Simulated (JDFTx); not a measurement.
```
Ca S
1.0
     5.64784    0.00000    0.00000
     0.00000    5.64784    0.00000
     0.00000    0.00000    5.64784
Ca S
4 4
Direct
  0.00000 0.00000 0.00000
  0.50000 0.50000 0.00000
  0.50000 0.00000 0.50000
  0.00000 0.50000 0.50000
  0.50000 0.00000 0.00000
  0.00000 0.50000 0.00000
  0.00000 0.00000 0.50000
  0.50000 0.50000 0.50000
```

Space group Fm-3m.

Method: Kohn-Sham DFT of a periodic cell, PBEsol, PseudoDojo-SR-PBEsol-0.4.1-standard (JDFTx 1.7.0 (patched build)).

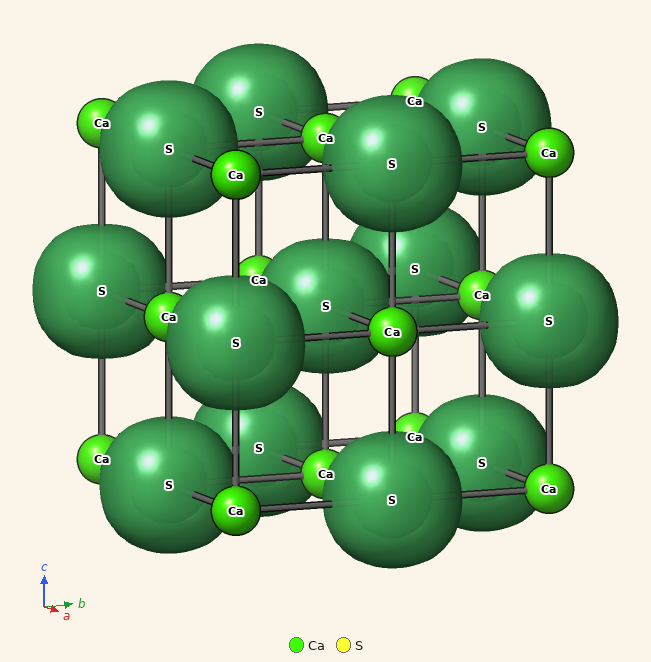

CaS. Isosurface of the ELF at 0.8 (green), seen slightly off an axis. Core shells and regions of very low density are left out. Sticks mark near contacts.

Identify the bonds, lone pairs and shells in this picture.

Answer. The surface consists of four regions wrapped around S (the valence shell of each), counted in one cell of 8 atoms. Regions shared between cells count once. Profiles from the grid: Ca–S (2.82 Å): the ELF peaks at about 0.85 in the valence shell of S, 0.9 Å from its nucleus, and is about 0.30 at the midpoint (a largely ionic contact).

Does the calculation give a band gap?

Answer. It is gapped, with a Kohn–Sham gap of 2.2 eV at the computed k-points (the band edges may lie off the mesh, which would make the gap smaller).

Run time: a run of the PBEsol equation of state behind this (2 atoms in its input) took 73 s of wall time on one thread of Arm Neoverse V1. Launch command: `jdftx -c 1 -i CaS.in -o CaS.out`. The host was shared with other jobs, which can slow a run.
